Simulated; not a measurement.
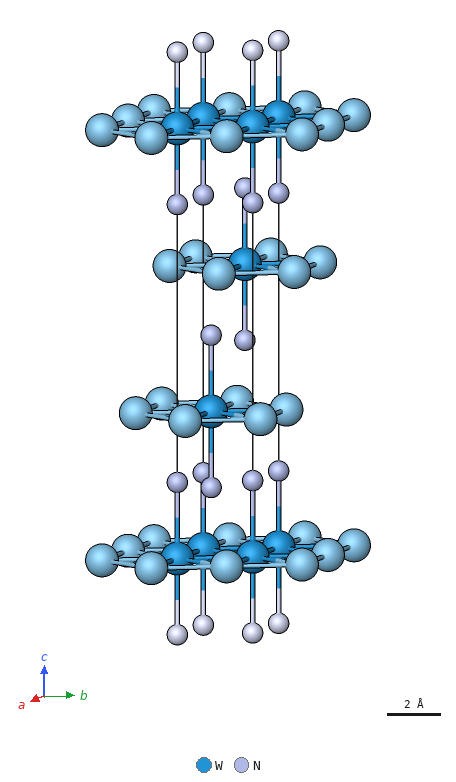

Fig. 1: The input geometry (ball-and-stick view of the cell 3 times as large as that of the calculation, set on its symmetry axes, seen slightly off an axis; neighbours outside the cell are drawn fainter). An atom can appear more than once, as a periodic image.

# Run report: WN₂, geometry relaxation (part 1 of 2)

System: WN₂ (3 atoms in the cell).
Method: DFT PBE, scalar-relativistic, plane waves, PAW, no spin polarisation.

The structure derives from an entry of the Crystallography Open Database.

**Input file**
```yaml
crystal:
  lattice:
    - [1.4449992602, 0.8342707119, 5.46667]
    - [-1.4449992602, 0.8342707119, 5.46667]
    - [0.0, -1.6685414237, 5.46667]
  atoms:
    - { symbol: W, position: [0.0, 0.0, 0.0] }
    - { symbol: "N", position: [0.177, 0.177, 0.177] }
    - { symbol: "N", position: [0.823, 0.823, 0.823] }
basis:
  ecutwfc: 420
kpoints:
  mp_grid: { grid: [12, 12, 12] }
hamiltonian:
  xc: pbe
scf:
  occupations: { method: gaussian, width: 0.1 }
output:
  forces: true
  stress: true
  eigenvalues: true
relax:
  adjacent_minimum: "off"
  f_tol: 0.05
  max_steps: 80
  cell: { stress_tol: 0.5 }
```

Hardware: 2 threads of Arm Neoverse V1, 24 GiB of memory available, shared host.

Command:
```bash
dft run input.yaml --threads 2 --pin off --max-ram 5120MiB --backend cpu --events-out ev --progress --plain --runs-dir out
```

**Log**
```
basis.fft_grid_basis auto: the FFT boxes are laid along the combinations [[1, 0, -1], [0, 1, -1], [0, 0, 1]] of the cell's own vectors, 2.890, 2.890 and 5.716 Å long. The dense box has 20×20×40 points. Along the cell's own vectors, as sized, it would have 40×40×40, 4.00 times as many. Of the 12 symmetry operations that the crystal satisfies within crystal.symmetry.tolerance (time reversal apart; of a slab, those that keep its plane) the dense box along the cell's own vectors carries 12, and the one as laid loses 8 of those. basis.fft_grid_basis: typed keeps the cell's own vectors: state it where this run's energies or levels are differenced outside the engine with another run's, or held beside a run that keeps those vectors.
Engine: dft, aarch64-unknown-linux-gnu
Pseudopotentials: kind: paw
Pseudopotential: W, paw, valence charge 14, recommended cutoff 420 eV (normal), W.paw
Pseudopotential: N, paw, valence charge 5, recommended cutoff 420 eV (normal), N.paw
Functional definition: PBE
  parameter kappa = 0.804
  parameter beta = 0.06672455060314922
  exchange = pbe_x(kappa = kappa, mu = beta*pi^2/3)
  correlation = pbe_c(beta = beta)
Crystal: 3 atoms, lattice volume = 39.541 Å³
Basis set: ecut = 420 eV, 781 PW (Γ), FFT grids on a1−a3, a2−a3, a3, exchange–correlation on 40×40×80 points (8 copies of the dense FFT grid, shifted against one another)
Bands: 16, of which v1, the nominal top of the filled ones, is band 12 counted from 1 (11 counted from 0)
Symmetry: 12 space group operations
Space group: R-3m (ITA 166), of the structure as read, at distance tolerance 3.4e-5 Å
k-points: 189 of 1728
Non-local potential: W, projectors of the file, l = 0: 3, l = 1: 2, l = 2: 2, l = 3: 1
Non-local potential: N, projectors of the file, l = 0: 2, l = 1: 2, l = 2: 1
PAW form: soft (Blöchl's): semilocal exchange-correlation on the pseudo side does not see the compensation charge
PAW one-centre angular grid: W, 590 points (default); XC on 64 Gauss nodes
PAW one-centre angular grid: N, 110 points (default); XC on 64 Gauss nodes
Initial density: superposition of atomic densities (neutral atoms: chi_scale 0, normalization atom), corrected by the library's trained network
Initial wavefunctions: pseudopotential atomic-orbital guess
Functional: x = pbe(κ = 0.804, μ = 0.2195149727645171), c = pbe(β = 0.06672455060314922)
SCF iter   1: F=—  HF=-11144.389565 eV  |F-HF|=—  |Δ(HF+E_count)|=         —  Δρ=1.22e-2  dr2=1.08e-1  ethr=1.77e-3  ⟨swp⟩=5.1  Hψ=13088  notcnv=0
preconditioner: auto → none  [metal: Δε(μ)=0.013 eV  Ē_g=8.118 eV  σ=0.100 eV  W_gap=0.07  n_scr=4 (ndim 8)  ℏωp=23.6 eV  f_vac=0.000  D(μ)=2.40/eV (n_scr^D=28)  sad-step TF]
SCF iter   2: F=—  HF=-11144.386648 eV  |F-HF|=—  |Δ(HF+E_count)|=   2.92e-3  Δρ=8.18e-3  dr2=7.33e-2  ethr=4.52e-4  ⟨swp⟩=1.0  Hψ=4536  notcnv=0
SCF iter   3: F=—  HF=-11144.380991 eV  |F-HF|=—  |Δ(HF+E_count)|=   5.66e-3  Δρ=1.67e-3  dr2=7.40e-4  ethr=3.05e-4  ⟨swp⟩=1.0  Hψ=3030  notcnv=0
SCF iter   4: F=—  HF=-11144.380938 eV  |F-HF|=—  |Δ(HF+E_count)|=   5.29e-5  Δρ=4.82e-4  dr2=1.59e-4  ethr=3.08e-6  ⟨swp⟩=2.6  Hψ=4832  notcnv=0
SCF iter   5: F=—  HF=-11144.380924 eV  |F-HF|=—  |Δ(HF+E_count)|=   1.40e-5  Δρ=1.08e-4  dr2=4.02e-6  ethr=6.64e-7  ⟨swp⟩=1.6  Hψ=4240  notcnv=0
SCF iter   6: F=—  HF=-11144.380933 eV  |F-HF|=—  |Δ(HF+E_count)|=   9.21e-6  Δρ=2.06e-5  dr2=7.43e-8  ethr=4.17e-10  ⟨swp⟩=3.5  Hψ=12936  notcnv=0
SCF iter   7: F=-11144.380934 eV  HF=-11144.380934 eV  |F-HF|=2.62e-10  |Δ(HF+E_count)|=   8.04e-8  Δρ=2.94e-6  dr2=1.87e-9  ethr=3.10e-10  ⟨swp⟩=2.1  Hψ=10593  notcnv=0
SCF 1 converged in 7 iterations: F = -11144.380934 eV  dr2 = 1.87e-9
  greatest PAW one-centre occupation: 0.999 electrons in one spin orbital (limit 2), on the W atom at site 0 (counted from 0), in its partial waves of l = 0
relax step   1: F+E_penalty+E_count = -11144.38093352 eV  Δ(F+E_penalty+E_count) = +0.000e0 eV  max|allowed force component| = 4.903e-1 eV/Å  Δτ_max = 0.0000 Å  P = -19.201 GPa  Ω = 39.541 Å³  (7 SCF iters, dr2 threshold 1.00e-7 eV, accepted)
Crystal: 3 atoms, lattice volume = 35.034 Å³
Basis set: ecut = 420 eV, 683 PW (Γ), FFT grids on a1−a3, a2−a3, a3, exchange–correlation on 40×40×80 points (8 copies of the dense FFT grid, shifted against one another)
Initial density: handed on by an earlier stage of this run
Initial wavefunctions: those handed on with the density
SCF iter   1: F=—  HF=-11145.069456 eV  |F-HF|=—  |Δ(HF+E_count)|=         —  Δρ=4.10e-2  dr2=2.22e0  ethr=3.10e-3  ⟨swp⟩=6.5  Hψ=16396  notcnv=0
preconditioner: auto → none  [metal: Δε(μ)=0.031 eV  Ē_g=8.676 eV  σ=0.100 eV  W_gap=0.17  n_scr=4 (ndim 8)  ℏωp=25.1 eV  f_vac=0.000  D(μ)=2.27/eV (n_scr^D=28)]
SCF iter   2: F=—  HF=-11144.890038 eV  |F-HF|=—  |Δ(HF+E_count)|=   1.79e-1  Δρ=1.17e-2  dr2=6.44e-2  ethr=3.10e-3  ⟨swp⟩=1.6  Hψ=4684  notcnv=0
SCF iter   3: F=—  HF=-11144.881941 eV  |F-HF|=—  |Δ(HF+E_count)|=   8.10e-3  Δρ=4.16e-3  dr2=5.91e-3  ethr=2.68e-4  ⟨swp⟩=1.1  Hψ=3057  notcnv=0
SCF iter   4: F=—  HF=-11144.881472 eV  |F-HF|=—  |Δ(HF+E_count)|=   4.69e-4  Δρ=8.23e-4  dr2=8.00e-5  ethr=2.46e-5  ⟨swp⟩=1.1  Hψ=3051  notcnv=0
SCF iter   5: F=—  HF=-11144.881502 eV  |F-HF|=—  |Δ(HF+E_count)|=   2.93e-5  Δρ=7.41e-5  dr2=1.88e-6  ethr=3.33e-7  ⟨swp⟩=2.2  Hψ=3999  notcnv=0
SCF iter   6: F=-11144.881502 eV  HF=-11144.881502 eV  |F-HF|=1.33e-8  |Δ(HF+E_count)|=   6.43e-7  Δρ=1.26e-5  dr2=2.29e-8  ethr=1.25e-9  ⟨swp⟩=6.3  Hψ=14361  notcnv=0
SCF 2 converged in 6 iterations: F = -11144.881502 eV  dr2 = 2.29e-8
[... from here on the iterations of each SCF are left out, up to the last one ...]
relax step   2: F+E_penalty+E_count = -11144.88150225 eV  Δ(F+E_penalty+E_count) = -5.006e-1 eV  max|allowed force component| = 1.243e0 eV/Å  Δτ_max = 0.0664 Å  P = -6.099 GPa  Ω = 35.034 Å³  energy of the carried Pulay correction = +1.420e-2 eV  (6 SCF iters, dr2 threshold 3.00e-7 eV, accepted)
Crystal: 3 atoms, lattice volume = 30.224 Å³
Basis set: ecut = 420 eV, 611 PW (Γ), FFT grids on a1−a3, a2−a3, a3, exchange–correlation on 40×40×80 points (8 copies of the dense FFT grid, shifted against one another)
preconditioner: auto → none  [metal: Δε(μ)=0.011 eV  Ē_g=9.427 eV  σ=0.100 eV  W_gap=0.06  n_scr=4 (ndim 8)  ℏωp=27.0 eV  f_vac=0.000  D(μ)=2.68/eV (n_scr^D=30)]
SCF 3 converged in 6 iterations: F = -11145.251212 eV  dr2 = 2.53e-8
relax step   3: F+E_penalty+E_count = -11145.25121151 eV  Δ(F+E_penalty+E_count) = -3.697e-1 eV  max|allowed force component| = 1.783e0 eV/Å  Δτ_max = 0.1679 Å  P = +17.393 GPa  Ω = 30.224 Å³  energy of the carried Pulay correction = +3.138e-2 eV  (6 SCF iters, dr2 threshold 3.00e-7 eV, accepted)
Crystal: 3 atoms, lattice volume = 29.220 Å³
Basis set: ecut = 420 eV, 599 PW (Γ), FFT grids on a1−a3, a2−a3, a3, exchange–correlation on 40×40×80 points (8 copies of the dense FFT grid, shifted against one another)
preconditioner: auto → none  [metal: Δε(μ)=0.016 eV  Ē_g=9.340 eV  σ=0.100 eV  W_gap=0.09  n_scr=4 (ndim 8)  ℏωp=27.5 eV  f_vac=0.000  D(μ)=2.60/eV (n_scr^D=30)]
SCF 4 converged in 6 iterations: F = -11145.623988 eV  dr2 = 8.81e-9
relax step   4: F+E_penalty+E_count = -11145.62398799 eV  Δ(F+E_penalty+E_count) = -3.728e-1 eV  max|allowed force component| = 2.213e0 eV/Å  Δτ_max = 0.1296 Å  P = +12.412 GPa  Ω = 29.220 Å³  energy of the carried Pulay correction = +3.527e-2 eV  (6 SCF iters, dr2 threshold 3.00e-7 eV, accepted)
Crystal: 3 atoms, lattice volume = 27.877 Å³
Basis set: ecut = 420 eV, 549 PW (Γ), FFT grids on a1−a3, a2−a3, a3, exchange–correlation on 40×40×80 points (8 copies of the dense FFT grid, shifted against one another)
preconditioner: auto → none  [metal: Δε(μ)=0.006 eV  Ē_g=9.558 eV  σ=0.100 eV  W_gap=0.03  n_scr=2 (ndim 8)  ℏωp=28.1 eV  f_vac=0.000  D(μ)=1.98/eV (n_scr^D=28)]
SCF 5 converged in 6 iterations: F = -11146.696687 eV  dr2 = 7.33e-8
relax step   5: F+E_penalty+E_count = -11146.69668677 eV  Δ(F+E_penalty+E_count) = -1.073e0 eV  max|allowed force component| = 3.029e0 eV/Å  Δτ_max = 0.1637 Å  P = +17.266 GPa  Ω = 27.877 Å³  energy of the carried Pulay correction = +4.065e-2 eV  (6 SCF iters, dr2 threshold 3.00e-7 eV, accepted)
Crystal: 3 atoms, lattice volume = 28.092 Å³
preconditioner: auto → none  [metal: Δε(μ)=0.014 eV  Ē_g=9.820 eV  σ=0.100 eV  W_gap=0.08  n_scr=2 (ndim 8)  ℏωp=28.0 eV  f_vac=0.000  D(μ)=1.93/eV (n_scr^D=22)]
the search or the solves at the SCF's close seem to have found levels that the self-consistency loop had missed (the run counts 1). By its estimate they hold under 1e-12 electrons; where the run keeps them, the occupations were computed again with them
SCF 6 converged in 7 iterations: F = -11148.307760 eV  dr2 = 3.01e-8
relax step   6: F+E_penalty+E_count = -11148.30776011 eV  Δ(F+E_penalty+E_count) = -1.611e0 eV  max|allowed force component| = 4.221e0 eV/Å  Δτ_max = 0.1402 Å  P = +17.860 GPa  Ω = 28.092 Å³  energy of the carried Pulay correction = +3.978e-2 eV  (7 SCF iters, dr2 threshold 3.00e-7 eV, accepted)
Crystal: 3 atoms, lattice volume = 27.123 Å³
Basis set: ecut = 420 eV, 529 PW (Γ), FFT grids on a1−a3, a2−a3, a3, exchange–correlation on 40×40×80 points (8 copies of the dense FFT grid, shifted against one another)
preconditioner: auto → none  [metal: Δε(μ)=0.016 eV  Ē_g=10.594 eV  σ=0.100 eV  W_gap=0.09  n_scr=2 (ndim 8)  ℏωp=28.5 eV  f_vac=0.000  D(μ)=1.10/eV (n_scr^D=8)]
SCF 7 converged in 6 iterations: F = -11149.868520 eV  dr2 = 7.92e-8
relax step   7: F+E_penalty+E_count = -11149.86852027 eV  Δ(F+E_penalty+E_count) = -1.561e0 eV  max|allowed force component| = 3.760e0 eV/Å  Δτ_max = 0.1746 Å  P = +46.461 GPa  Ω = 27.123 Å³  energy of the carried Pulay correction = +4.377e-2 eV  (6 SCF iters, dr2 threshold 3.00e-7 eV, accepted)
Crystal: 3 atoms, lattice volume = 29.488 Å³
Basis set: ecut = 420 eV, 565 PW (Γ), FFT grids on a1−a3, a2−a3, a3, exchange–correlation on 40×40×80 points (8 copies of the dense FFT grid, shifted against one another)
preconditioner: auto → LDOS  [metal: Δε(μ)=0.013 eV  Ē_g=10.375 eV  σ=0.100 eV  W_gap=0.07  n_scr=8 (ndim 8)  ℏωp=27.4 eV  f_vac=0.014  D(μ)=0.51/eV (n_scr^D=2)  β→1.0]
preconditioner: auto → none  [metal: Δε(μ)=0.039 eV  Ē_g=9.863 eV  σ=0.100 eV  W_gap=0.22  n_scr=8 (ndim 8)  ℏωp=27.4 eV  f_vac=0.006  D(μ)=1.20/eV (n_scr^D=14)  β→0.5]
SCF 8 converged in 7 iterations: F = -11151.450183 eV  dr2 = 5.05e-8
relax step   8: F+E_penalty+E_count = -11151.45018263 eV  Δ(F+E_penalty+E_count) = -1.582e0 eV  max|allowed force component| = 1.998e0 eV/Å  Δτ_max = 0.1815 Å  P = +26.698 GPa  Ω = 29.488 Å³  energy of the carried Pulay correction = +3.422e-2 eV  (7 SCF iters, dr2 threshold 3.00e-7 eV, accepted)
Crystal: 3 atoms, lattice volume = 32.677 Å³
Basis set: ecut = 420 eV, 633 PW (Γ), FFT grids on a1−a3, a2−a3, a3, exchange–correlation on 40×40×80 points (8 copies of the dense FFT grid, shifted against one another)
preconditioner: auto → none  [metal: Δε(μ)=0.025 eV  Ē_g=10.050 eV  σ=0.100 eV  W_gap=0.14  n_scr=8 (ndim 8)  ℏωp=26.0 eV  f_vac=0.032  D(μ)=0.34/eV (n_scr^D=0)]
SCF 9 converged in 7 iterations: F = -11152.137468 eV  dr2 = 2.09e-8
relax step   9: F+E_penalty+E_count = -11152.13746772 eV  Δ(F+E_penalty+E_count) = -6.873e-1 eV  max|allowed force component| = 2.300e-1 eV/Å  Δτ_max = 0.1965 Å  P = +13.790 GPa  Ω = 32.677 Å³  energy of the carried Pulay correction = +2.233e-2 eV  (7 SCF iters, dr2 threshold 3.00e-7 eV, accepted)
Crystal: 3 atoms, lattice volume = 35.269 Å³
Basis set: ecut = 420 eV, 657 PW (Γ), FFT grids on a1−a3, a2−a3, a3, exchange–correlation on 40×40×80 points (8 copies of the dense FFT grid, shifted against one another)
preconditioner: auto → LDOS  [metal: Δε(μ)=0.079 eV  Ē_g=9.736 eV  σ=0.100 eV  W_gap=0.39  n_scr=8 (ndim 8)  ℏωp=25.0 eV  f_vac=0.044  D(μ)=0.42/eV (n_scr^D=2)  β→1.0]
preconditioner: auto → none  [insulator: Δε(μ)=0.365 eV  Ē_g=9.942 eV  σ=0.100 eV  W_gap=0.99  n_scr=8 (ndim 8)  ℏωp=25.0 eV  f_vac=0.035  D(μ)=0.00/eV (n_scr^D=0)  ε∞_Penn≈7.3  β→0.5]
SCF 10 converged in 7 iterations: F = -11152.317795 eV  dr2 = 1.84e-8
relax step  10: F+E_penalty+E_count = -11152.31779537 eV  Δ(F+E_penalty+E_count) = -1.803e-1 eV  max|allowed force component| = 2.184e-1 eV/Å  Δτ_max = 0.0782 Å  P = +4.605 GPa  Ω = 35.269 Å³  energy of the carried Pulay correction = +1.341e-2 eV  (7 SCF iters, dr2 threshold 3.00e-7 eV, accepted)
Crystal: 3 atoms, lattice volume = 37.628 Å³
Basis set: ecut = 420 eV, 705 PW (Γ), FFT grids on a1−a3, a2−a3, a3, exchange–correlation on 40×40×80 points (8 copies of the dense FFT grid, shifted against one another)
preconditioner: auto → LDOS  [metal: Δε(μ)=0.001 eV  Ē_g=9.689 eV  σ=0.100 eV  W_gap=0.00  n_scr=8 (ndim 8)  ℏωp=24.2 eV  f_vac=0.080  D(μ)=0.43/eV (n_scr^D=2)  β→1.0]
preconditioner: auto → none  [insulator: Δε(μ)=0.410 eV  Ē_g=9.833 eV  σ=0.100 eV  W_gap=1.00  n_scr=8 (ndim 8)  ℏωp=24.2 eV  f_vac=0.066  D(μ)=0.00/eV (n_scr^D=0)  ε∞_Penn≈7.1  β→0.5]
SCF 11 converged in 7 iterations: F = -11152.390376 eV  dr2 = 5.12e-8
relax step  11: F+E_penalty+E_count = -11152.39037591 eV  Δ(F+E_penalty+E_count) = -7.258e-2 eV  max|allowed force component| = 1.143e-3 eV/Å  Δτ_max = 0.0804 Å  P = +2.150 GPa  Ω = 37.628 Å³  energy of the carried Pulay correction = +5.824e-3 eV  (7 SCF iters, dr2 threshold 3.00e-7 eV, accepted)
Crystal: 3 atoms, lattice volume = 39.774 Å³
Basis set: ecut = 420 eV, 767 PW (Γ), FFT grids on a1−a3, a2−a3, a3, exchange–correlation on 40×40×80 points (8 copies of the dense FFT grid, shifted against one another)
preconditioner: auto → LDOS  [metal: Δε(μ)=0.063 eV  Ē_g=9.618 eV  σ=0.100 eV  W_gap=0.34  n_scr=10 (ndim 8)  ℏωp=23.6 eV  f_vac=0.147  D(μ)=0.35/eV (n_scr^D=2)  β→1.0]
preconditioner: auto → none  [insulator: Δε(μ)=0.522 eV  Ē_g=9.792 eV  σ=0.100 eV  W_gap=1.00  n_scr=10 (ndim 8)  ℏωp=23.6 eV  f_vac=0.136  D(μ)=0.00/eV (n_scr^D=0)  ε∞_Penn≈6.8  β→0.5]
SCF 12 converged in 7 iterations: F = -11152.415360 eV  dr2 = 2.36e-7
relax step  12: F+E_penalty+E_count = -11152.41535966 eV  Δ(F+E_penalty+E_count) = -2.498e-2 eV  max|allowed force component| = 1.570e-1 eV/Å  Δτ_max = 0.0532 Å  P = -0.134 GPa  Ω = 39.774 Å³  energy of the carried Pulay correction = -6.901e-4 eV  (7 SCF iters, dr2 threshold 3.00e-7 eV, accepted)
Crystal: 3 atoms, lattice volume = 41.795 Å³
Basis set: ecut = 420 eV, 791 PW (Γ), FFT grids on a1−a3, a2−a3, a3, exchange–correlation on 40×40×80 points (8 copies of the dense FFT grid, shifted against one another)
preconditioner: auto → none  [insulator: Δε(μ)=0.194 eV  Ē_g=9.797 eV  σ=0.100 eV  W_gap=0.83  n_scr=10 (ndim 8)  ℏωp=23.0 eV  f_vac=0.201  D(μ)=0.16/eV (n_scr^D=0)  ε∞_Penn≈6.5]
SCF 13 converged in 6 iterations: F = -11152.407484 eV  dr2 = 8.97e-8
relax step  13: F+E_penalty+E_count = -11152.40748411 eV  Δ(F+E_penalty+E_count) = +7.876e-3 eV  max|allowed force component| = 5.979e-1 eV/Å  Δτ_max = 0.0877 Å  P = +4.489 GPa  Ω = 41.795 Å³  energy of the carried Pulay correction = -6.509e-3 eV  (6 SCF iters, dr2 threshold 3.00e-7 eV, rejected (line search))
Crystal: 3 atoms, lattice volume = 40.857 Å³
preconditioner: auto → none  [insulator: Δε(μ)=0.268 eV  Ē_g=9.675 eV  σ=0.100 eV  W_gap=0.94  n_scr=10 (ndim 8)  ℏωp=23.2 eV  f_vac=0.158  D(μ)=0.05/eV (n_scr^D=0)  ε∞_Penn≈6.8]
SCF 14 converged in 8 iterations: F = -11152.421057 eV  dr2 = 8.82e-11
relax step  14: F+E_penalty+E_count = -11152.42105704 eV  Δ(F+E_penalty+E_count) = -5.697e-3 eV  max|allowed force component| = 7.415e-2 eV/Å  Δτ_max = 0.0328 Å  P = -0.071 GPa  Ω = 40.857 Å³  energy of the carried Pulay correction = -3.843e-3 eV  (8 SCF iters, accepted)
Crystal: 3 atoms, lattice volume = 41.918 Å³
Basis set: ecut = 420 eV, 803 PW (Γ), FFT grids on a1−a3, a2−a3, a3, exchange–correlation on 40×40×80 points (8 copies of the dense FFT grid, shifted against one another)
preconditioner: auto → none  [insulator: Δε(μ)=0.203 eV  Ē_g=9.656 eV  σ=0.100 eV  W_gap=0.85  n_scr=10 (ndim 8)  ℏωp=22.9 eV  f_vac=0.186  D(μ)=0.13/eV (n_scr^D=0)  ε∞_Penn≈6.6]
SCF 15 converged in 6 iterations: F = -11152.422756 eV  dr2 = 2.50e-7
relax step  15: F+E_penalty+E_count = -11152.42275587 eV  Δ(F+E_penalty+E_count) = -1.699e-3 eV  max|allowed force component| = 2.534e-2 eV/Å  Δτ_max = 0.0296 Å  P = +0.028 GPa  Ω = 41.918 Å³  energy of the carried Pulay correction = -6.853e-3 eV  (6 SCF iters, dr2 threshold 3.00e-7 eV, accepted)
Crystal: 3 atoms, lattice volume = 42.921 Å³
Basis set: ecut = 420 eV, 811 PW (Γ), FFT grids on a1−a3, a2−a3, a3, exchange–correlation on 40×40×80 points (8 copies of the dense FFT grid, shifted against one another)
preconditioner: auto → none  [insulator: Δε(μ)=0.234 eV  Ē_g=9.667 eV  σ=0.100 eV  W_gap=0.90  n_scr=10 (ndim 8)  ℏωp=22.7 eV  f_vac=0.206  D(μ)=0.09/eV (n_scr^D=0)  ε∞_Penn≈6.5]
SCF 16 converged in 7 iterations: F = -11152.421459 eV  dr2 = 2.00e-9
relax step  16: F+E_penalty+E_count = -11152.42145856 eV  Δ(F+E_penalty+E_count) = +1.297e-3 eV  max|allowed force component| = 3.210e-2 eV/Å  Δτ_max = 0.0273 Å  P = +0.221 GPa  Ω = 42.921 Å³  energy of the carried Pulay correction = -9.626e-3 eV  (7 SCF iters, accepted)
Basis set: ecut = 420 eV, 811 PW (Γ), FFT grids on a1−a3, a2−a3, a3, exchange–correlation on 48×48×80 points (8 copies of the dense FFT grid, shifted against one another)
Initial wavefunctions: pseudopotential atomic-orbital guess (no wavefunctions were taken with the density)
preconditioner: auto → none  [insulator: Δε(μ)=0.290 eV  Ē_g=9.685 eV  σ=0.100 eV  W_gap=0.96  n_scr=10 (ndim 8)  ℏωp=22.7 eV  f_vac=0.204  D(μ)=0.04/eV (n_scr^D=0)  ε∞_Penn≈6.5]
SCF 17 converged in 6 iterations: F = -11152.437327 eV  dr2 = 6.65e-10
```
